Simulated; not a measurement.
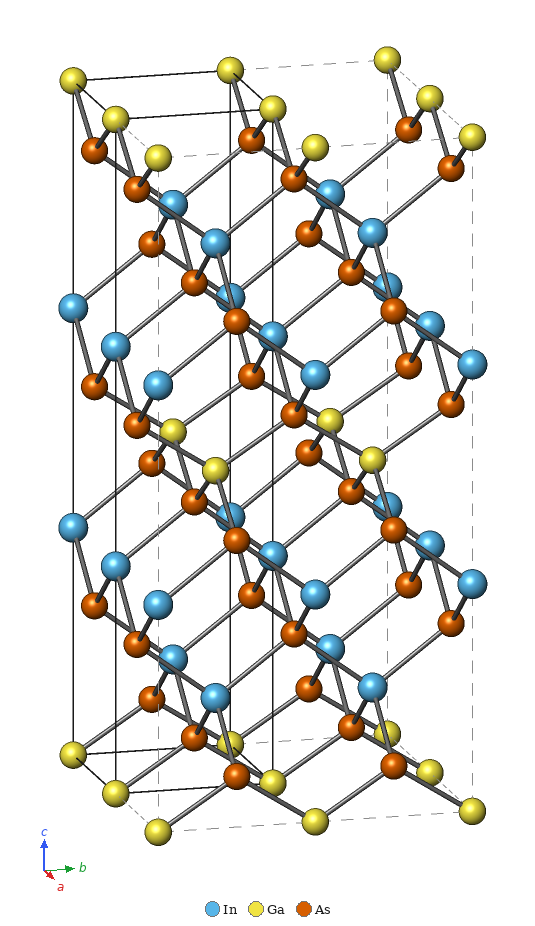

The figure gives a ball-and-stick picture of the atoms, viewed slightly off an axis. A block of 2×2×1 cells is shown, with one conventional unit cell in solid outline. Cell: a = 4.207 Å, b = 4.207 Å, c = 17.984 Å, α = 90.00°, β = 90.00°, γ = 90.00°.

State composition, symmetry and coordination.

- The stoichiometry is In$_{2}$GaAs$_{3}$.
- The lattice is body-centred tetragonal and the space group I-4m2 (No. 119).
- One cell contains 4 In, 2 Ga, 6 As, 12 atoms in all.
- Each In atom has four As in a tetrahedral arrangement at about 2.6 Å around it. Ga is linked to four As in a tetrahedral arrangement at about 2.5 Å. As takes two kinds of site: 2d with four In in a tetrahedral arrangement at about 2.6 Å; 4f with two In and two Ga in a tetrahedral arrangement (about 2.6 Å to In, 2.5 Å to Ga).
- The bonds build a three-dimensional framework.

It goes back to a structure listed in the Materials Project. Atoms and cell were optimised with DFT r2SCAN, scalar-relativistic, plane waves, PAW.

The r2SCAN cell relaxation behind this (6 atoms in its input) took 9.1 min (wall time) on one thread of Intel Xeon 6975P-C (Granite Rapids), with a peak memory of 1.6 GiB. The host was shared, and the program was a development build.
